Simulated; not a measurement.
The calculation's input:

```
crystal:
  lattice:
    - [-1.6175102401, 1.6175102401, 1.6175102401]
    - [1.6175102401, -1.6175102401, 1.6175102401]
    - [3.2350204801, 3.2350204801, 0.0]
  atoms:
    - { symbol: Al, position: [0.0244371059, -0.0244371059, 0.0] }
    - { symbol: Al, position: [0.4755628941, 0.5244371059, 0.5] }
basis:
  ecutwfc: 420
kpoints:
  mp_grid: { grid: [20, 20, 12] }
hamiltonian:
  xc: pbe
scf:
  occupations: { method: gaussian, width: 0.15 }
output:
  forces: true
  stress: true
  eigenvalues: true
  write_density: true
  write_potential: true
  elf: true
  volumetric_format: npy
```

Command:

```sh
dft run input.yaml --threads 1 --pin off --max-ram 2048MiB --backend cpu --events-out ev --progress --plain --runs-dir out
```

Below, planes, directions and counts refer to the conventional cell (a = 3.24 Å, b = 4.58 Å, c = 4.58 Å, α = 90.00°, β = 90.00°, γ = 90.00°).

Space group Cmcm; a cell that goes back to a database of computed crystals (as listed there, or changed since), not necessarily the ambient phase.

The calculation used DFT PBE, scalar-relativistic, plane waves, PAW.

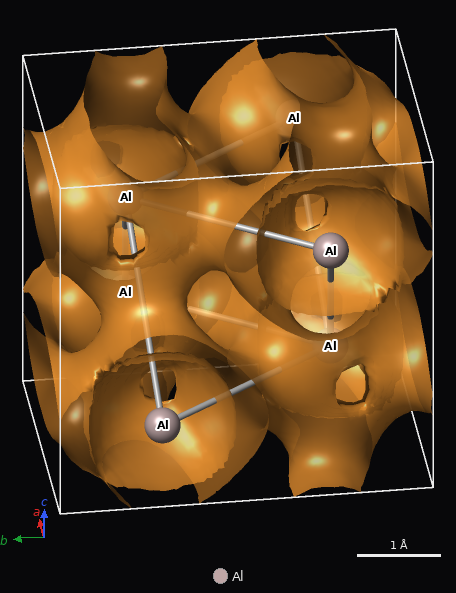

Al. Isosurface of the ELF at 0.55 (orange), seen at an oblique angle. Only the valence region is drawn (cores and ρ < 0.01 e/Å³ removed). Sticks mark near contacts.

Core electrons are frozen (PAW), and the valence fields are smoothed inside the atomic spheres.

Question: Identify the bonds, lone pairs and shells in this picture.

Answer: The surface consists of one network that runs through the whole crystal, counted in one cell of 4 atoms. Any copies at cell faces, edges or corners count once. There are no localised bonds or lone pairs at this value. Along the contacts the grid gives the following. Al–Al (2.80 Å): the ELF peaks at about 0.70 between the atoms.

Question: Does the calculation make it a metal, or give it a gap?

Answer: It is metallic or semimetallic at this level of theory: no gap opens.

Timing: the PBE single point behind this (2 atoms in its input) needed 10 s of wall time on one thread of Intel Xeon Platinum 8488C (Sapphire Rapids), with a peak memory of 0.53 GiB. The host was shared, so the time is rough. The program was a development build.
